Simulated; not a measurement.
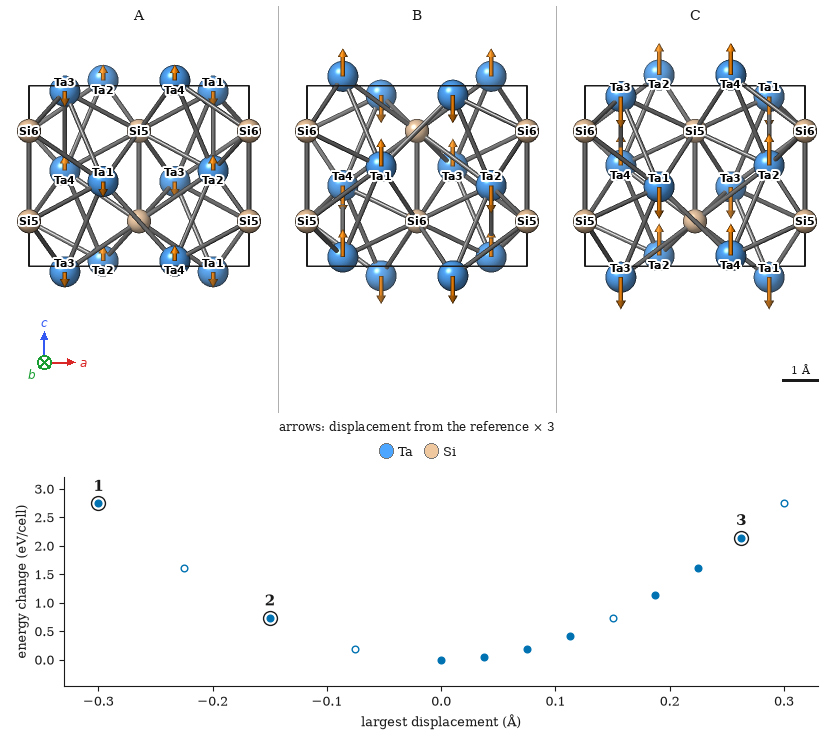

Energy scan for crystalline Ta2Si (I4/mcm), in which a normal mode at the zone centre is frozen in with the cell fixed, the amplitude being the largest displacement of an atom. The frames are shuffled; the numbered points of the plot belong to them. Hollow markers are points alike by symmetry, not computed again. A ball-and-stick model of the conventional cell (2 times the calculation's cell), seen along the b axis. Orange arrows: displacements from the reference. Lengths and directions refer to the drawn axes.

Method: DFT PBEsol, scalar-relativistic, plane waves, PAW. (plane-wave cutoff 420 eV; k-point mesh 12 × 12 × 12; occupations gaussian; smearing width 0.15 eV; no spin polarisation). Energies (free energies at the smearing named) are counted from the relaxed crystal.

Q: Which frame belongs to which numbered point?

A: Point 1 is frame C (the amplitude −0.30 Å, 2.75 eV/cell); 2 is frame A (the amplitude −0.15 Å, 0.74 eV/cell); 3 is frame B (the amplitude 0.2625 Å, 2.15 eV/cell). The harmonic wavenumber of the mode is 159 cm⁻¹, a stable vibration. The lowest computed point lies at the amplitude 0.00 Å (0.00 eV/cell). The end points stand at 2.75 eV/cell (−0.30 Å) and 2.75 eV/cell (0.30 Å). The well is symmetric. At the highest point the shortest interatomic distance is 2.49 Å, against 2.52 Å in the reference. The distortion takes the space group from I4/mcm to I-42m.

Wall time of the runs, where recorded: PBEsol single point (9 runs, 6 atoms), 4.5 to 7.7 s each; PBEsol phonon run, 1.8 min. They ran on 2 threads of AMD EPYC 9R45 (Zen 5). Launch command: `dft run input.yaml --threads 2 --pin off --max-ram 5120MiB --backend cpu --events-out ev --progress --plain --runs-dir out`. This isn't a like-for-like benchmark. The hosts were shared, and the program was a development build.
